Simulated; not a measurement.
## Electronic structure of Y in real space

```
CELL_PARAMETERS angstrom
1.68193 -3.04809 0.00000
0.00000 0.00000 5.58576
-3.59752 -0.13491 0.00000
ATOMIC_POSITIONS crystal
Y 0.33333 0.25000 0.66667
Y 0.66667 0.75000 0.33333
```

Space group P2₁/m; changed on purpose from its base cell (strain +0.0750 x Voigt [0, 0, 0, 0, 0, 1], atoms carried along).

Level of theory: DFT PBEsol, scalar-relativistic, plane waves, PAW.

Core electrons are frozen (PAW), and the valence fields are smoothed inside the atomic spheres.

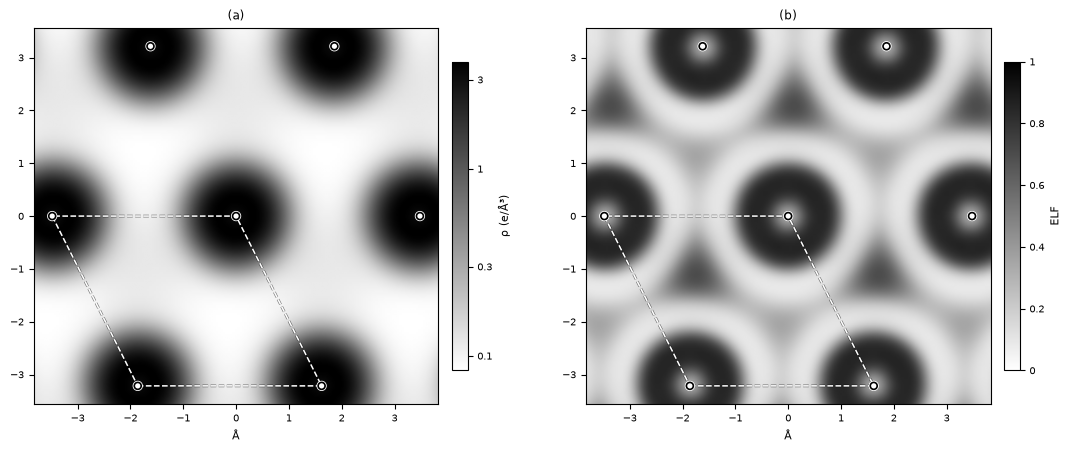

Figure 1. (a) valence charge density (pseudo); (b) electron localisation function on the (010) plane of the conventional cell. Circles mark the nuclei in the plane (Y).

> Read the bonding off the picture.

The section cuts through Y sites.
Y–Y (3.48 Å): ρ at the midpoint is about 0.11 e/Å³; the ELF is about 0.20 at the midpoint; no localised pair shows between them.
Y–Y (3.60 Å): the density is about 0.1 e/Å³ at the midpoint; the ELF is about 0.25 at the midpoint; no localised pair shows between them.
Y–Y (3.71 Å): ρ at the midpoint is about 0.1 e/Å³; the ELF is about 0.30 at the midpoint; no shared electron pair shows on this line.
Between the atoms the lowest density in this plane is 0.08 e/Å³.
The features right at Y lie inside the PAW spheres, where the map follows smoothed inner orbitals and isn't to be read closely.

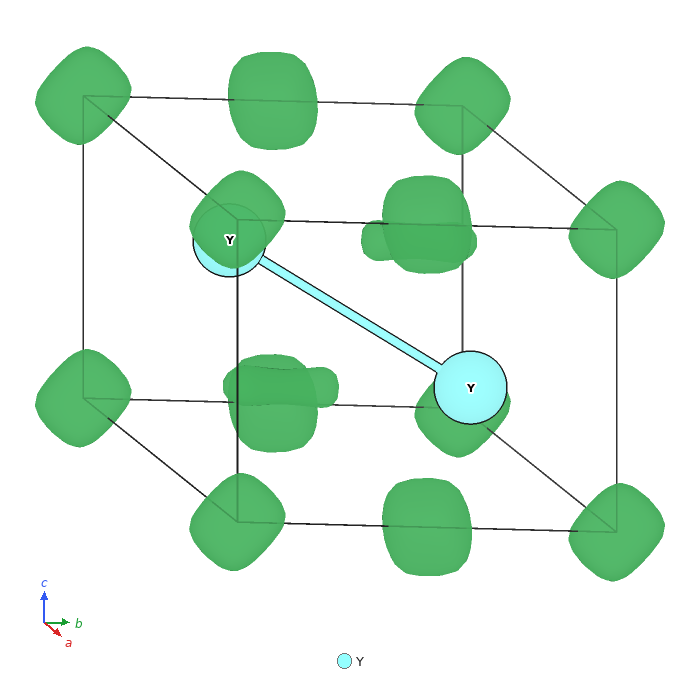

Figure 2. Isosurface of the electron localisation function at 0.65 (green), seen at an oblique angle. Core shells and regions of very low density are left out. Sticks mark near contacts.

> Where are the electrons localised?

At this value the surface marks out four pockets between the atoms, centred on no nucleus (multi-centre or interstitial), counted in one cell of 2 atoms. Any copies at cell faces, edges or corners count once. There are no localised bonds or lone pairs at this value. Profiles from the grid: Y–Y (3.44 Å): the ELF is about 0.15 at the midpoint; no localised pair shows between them.

> Does the calculation make it a metal, or give it a gap?

It has no gap at the Fermi level in this calculation.

Timing: the PBEsol single point behind this (2 atoms in its input) needed 48 s of wall time on one thread of Arm Neoverse V2, with a peak memory of 1 GiB. Launch command: `dft run input.yaml --threads 1 --pin off --max-ram 2560MiB --backend cpu --events-out ev --progress --plain --runs-dir out`. The host was shared, so the time is rough. The program was a development build.
